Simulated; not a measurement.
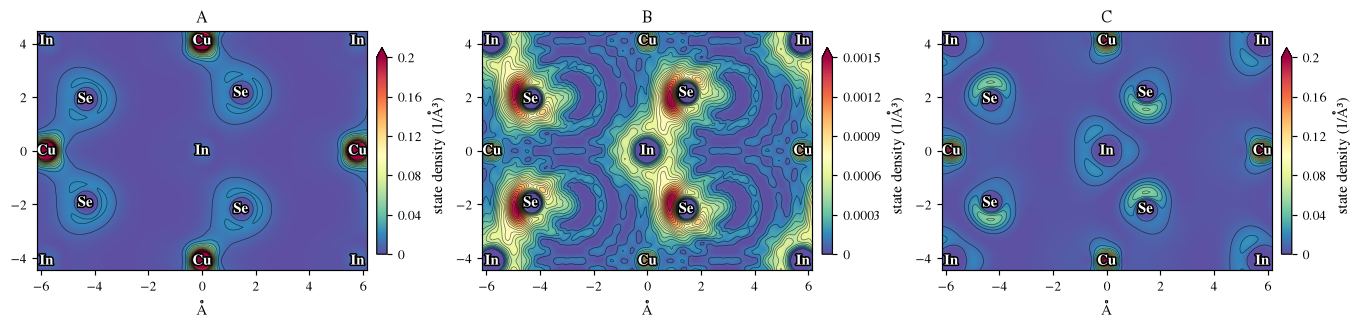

Zn$_{2}$InCuSe$_{4}$: densities of the states in three energy windows, on the (110) plane of the conventional cell.

Space group I-42m; the calculation finds a residual pressure of about −3 GPa at this fixed cell. The cell comes from a database of computed structures, not from a measurement.

Theory: DFT PBEsol, scalar-relativistic, plane waves, PAW.

Core electrons are frozen (PAW), so the fields are smoothed inside the atomic spheres.

Match the panels to the energy ranges (zero at the Fermi level): −7.14 to −6.66 eV, −4.0 to −2.0 eV and 0.0 to +1.2 eV.

Answer. Panel A: −4.0 to −2.0 eV, the middle third of the occupied valence band, mainly Se 4p (70 %) and Cu 3d (20 %).
Panel B: −7.14 to −6.66 eV, a separate group of bands, mainly Zn 3d (95 %).
Panel C: 0.0 to +1.2 eV, the empty states just over the Fermi level, mainly Se 4p (35 %), In 5s (20 %) and Zn 4s (15 %).
The characters are Löwdin shares on a minimal set of atomic orbitals.

Run times: of two timed runs behind this (inputs of 8 atoms), the shorter needed 36 s of wall time and the longer 1.8 min, on 2 threads of Arm Neoverse N1. The hosts were shared, and the program was a development build.
